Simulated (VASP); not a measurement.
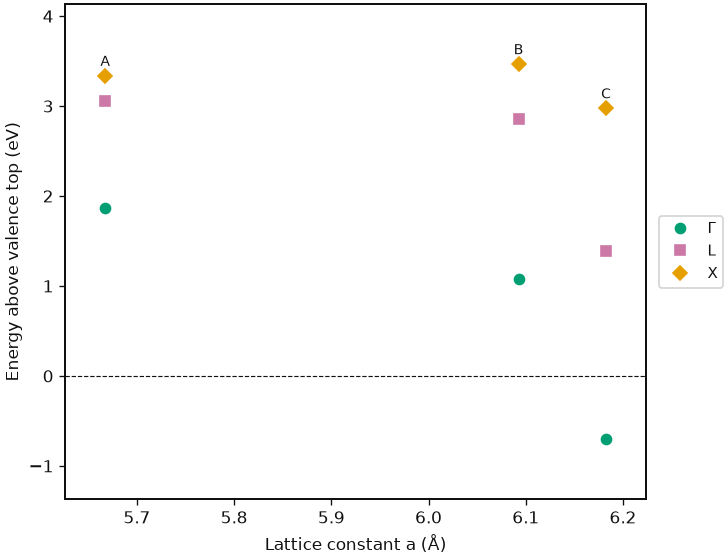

Lowest conduction level at each named k point, counted from the valence-band top at Γ, for three zincblende crystals against the lattice constant, each in its database cell. A negative value at Γ means that the s-like level, then filled, lies under the p-like triplet: the bands are inverted and there is no gap. All by VASP with r2SCAN, without spin-orbit coupling, no moments; potentials: VASP PAW PBE potentials, release 64 (Se, Zn); VASP PAW PBE potentials, release 64 (Cd, Se); VASP PAW PBE potentials, release 64 (Hg, Se).

Which letter is which compound? They are CdSe, ZnSe and HgSe.

A is ZnSe; B is CdSe; C is HgSe.

How does the value at Γ change from Zn to Hg?

ZnSe 1.87, CdSe 1.07 and HgSe −0.70 eV: it falls at each step to the heavier element.

```csv
compound,a (Å),k mesh,Γ (eV),L (eV),X (eV)
ZnSe,5.668,8×8×8,1.87,3.05,3.34
CdSe,6.093,10×10×10,1.07,2.86,3.47
HgSe,6.183,14×14×14,−0.70,1.39,2.98
```

The PAW data sets were made with another functional. Spin-orbit coupling is left out, which matters for Hg and Se. LDA, GGA and most meta-GGA functionals understate gaps. The usual form of CdSe is wurtzite, though both occur. The cell was derived from a database entry in an earlier step, so it needn't be the measured one. HgSe: the cell was derived from a database entry in an earlier step, so it needn't be the measured one. The cells aren't all at rest for this functional, so they lie at different pressures.

Cost: 3 timed runs behind this (inputs of 2 atoms) needed 66 s to 5.4 min of wall time each, on one MPI rank of various Intel Xeon processors. Launch command: `mpirun -np 1 vasp_std > vasp.out`. The hosts were shared with other jobs.
